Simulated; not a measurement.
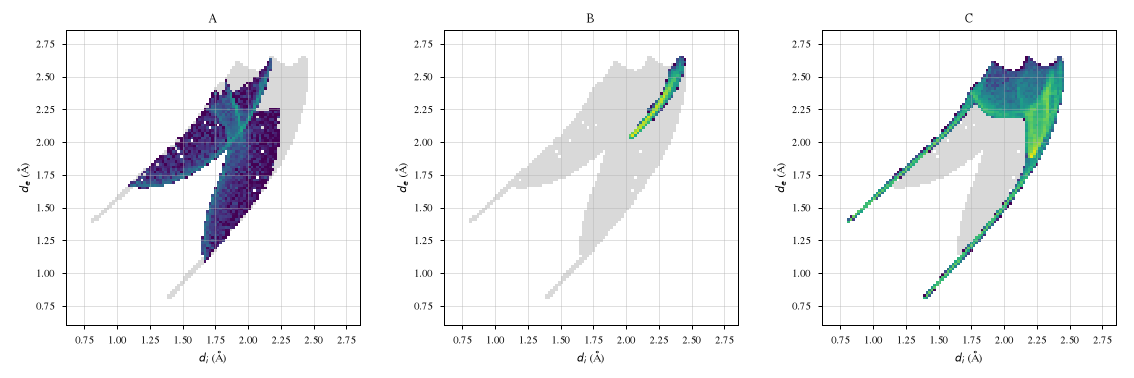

Fingerprint plots of the Hirshfeld surface computed for the HCl molecule in HCl (Cmc2_1, No. 36), each panel colouring one kind of contact over the whole plot in grey. The kinds are Cl···Cl, Cl···H, H···H, in shuffled order.

The surface is where the fragment's share of the procrystal density (the sum of the densities of spherically averaged neutral Hartree-Fock atoms) equals one half. d_i and d_e are the distances from the surface to the nearest nucleus inside and outside.

Source of the atomic positions: the geometry relaxed with the program, DFT PBE, scalar-relativistic, plane waves, PAW.

```
H Cl
1.0
     7.03284    0.00000    0.00000
     0.00000    5.48220    0.00000
     0.00000    0.00000    5.21837
H Cl
4 4
Direct
  0.50000 0.44674 0.32148
  0.50000 0.55326 0.82148
  0.00000 0.94674 0.32148
  0.00000 0.05326 0.82148
  0.50000 0.28487 0.50852
  0.50000 0.71513 0.00852
  0.00000 0.78487 0.50852
  0.00000 0.21513 0.00852
```

**Which panel shows which contact, and what share of the surface does each take?**

A: H···H, 12 % of the area, smallest d_i + d_e about 2.8 Å. B: Cl···Cl, 17 % of the area, smallest d_i + d_e about 4.1 Å. C: Cl···H, 71 % of the area, smallest d_i + d_e about 2.2 Å.

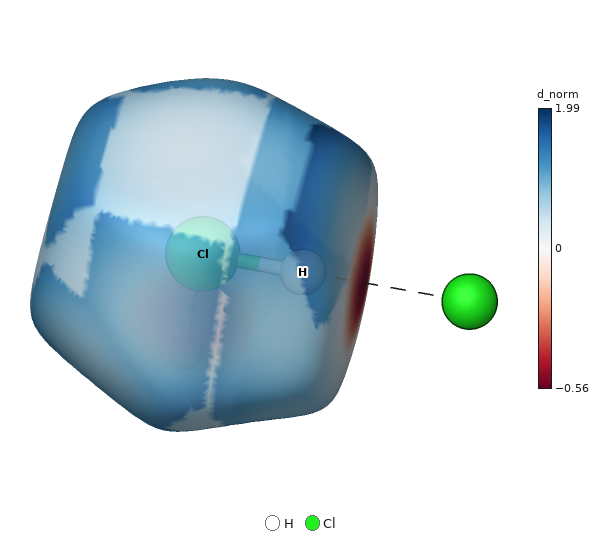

Hirshfeld surface computed for the HCl molecule in HCl in space group Cmc2_1, coloured by d_norm. Dashed lines lead to the closest neighbours outside.

Run time: the PBE cell relaxation behind this (4 atoms in its input) needed 6 s on one thread of Intel Xeon 6975P-C (Granite Rapids), with a peak memory of 0.41 GiB. Command: `dft run input.yaml --threads 1 --pin off --max-ram 2048MiB --backend cpu --events-out ev --progress --plain --runs-dir out`. The host was shared, and the program was a development build.
